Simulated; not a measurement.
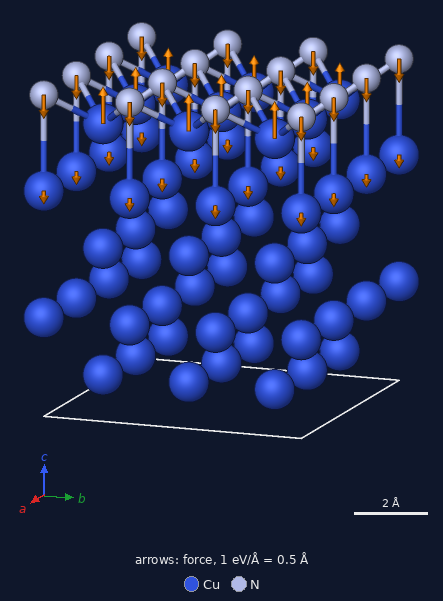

Starting geometry of a slab of composition Cu$_{5}$N (cut from the Fm-3m phase) with the computed forces as orange arrows. Style: ball-and-stick. Shown: the 3 × 3 repeat of the cell, outlined in the plane, without the vacuum, slightly off an axis.

Case: N put over a Cu atom of a lower plane. The slab is the (1 0 0) face of Cu with N on it. 2 atoms are held fixed.

The calculation used an electronic-structure code, DFT PBEsol, scalar-relativistic, plane waves, PAW.

Input
```yaml
crystal:
  lattice:
    - [2.5196845177, 0.0, 0.0]
    - [0.0, 2.5196845177, 0.0]
    - [0.0, 0.0, 26.1267440356]
  atoms:
    - { symbol: Cu, position: [0.5, 0.5, 0.325337133] }
    - { symbol: Cu, position: [0.0, 0.0, 0.3935310881] }
    - { symbol: Cu, position: [0.5, 0.5, 0.461759551] }
    - { symbol: Cu, position: [0.0, 0.0, 0.530140543] }
    - { symbol: Cu, position: [0.5, 0.5, 0.5961312257] }
    - { symbol: "N", position: [0.0, 0.0, 0.6336406834] }
basis:
  ecutwfc: 420
kpoints:
  mp_grid: { grid: [11, 11, 1] }
hamiltonian:
  xc: pbesol
scf:
  occupations: { method: gaussian, width: 0.1 }
output:
  forces: true
  eigenvalues: true
  write_density: true
  write_potential: true
  elf: true
  volumetric_format: npy
relax:
  adjacent_minimum: "off"
  f_tol: 0.03
  max_steps: 70
  constraints: [{ sites: [0, 1] }]
efield:
  axis: 3
  dipole_correction: true
  ramp_width: 0.04
```

Command:
```bash
dft run input.yaml --threads 1 --pin off --max-ram 2560MiB --backend cpu --events-out ev --progress --plain --runs-dir out
```

**What follows when this structure is relaxed?**

It isn't relaxed: the largest force vector, on Cu5, is 2.12 eV/Å. The atoms end up moving mostly along the starting forces (cosine between the two patterns 0.95). Cu5 moves most: 0.27 Å along the normal (+c). By element the largest moves are Cu 0.27 Å, N 0.16 Å. The cell stays as it was. Near-neighbour distances that change, for instance: Cu4–Cu5 2.479 → 2.676 Å, Cu5–N6 2.033 → 1.864 Å, Cu4–N6 2.704 → 2.546 Å, Cu2–Cu3 2.520 → 2.531 Å. Bond angles that change, for instance: N6–Cu5–N6 122.4° → 145.7°, Cu5–N6–Cu5 122.4° → 145.7°, Cu5–N6–Cu5 76.6° → 85.0°. The energy falls by 0.389 eV per cell of the calculation in 4 geometry steps. The largest force component left free by the constraints goes from 2.1 to 0.0095 eV/Å. Cost: 97 s on 1 thread of Intel(R) Xeon(R) 6975P-C (Granite Rapids) (shared host), peak memory 0.53 GiB.

Limits of the set-up: the periodic images lie only 2.5 Å apart, so the values are limited by the cell's size.
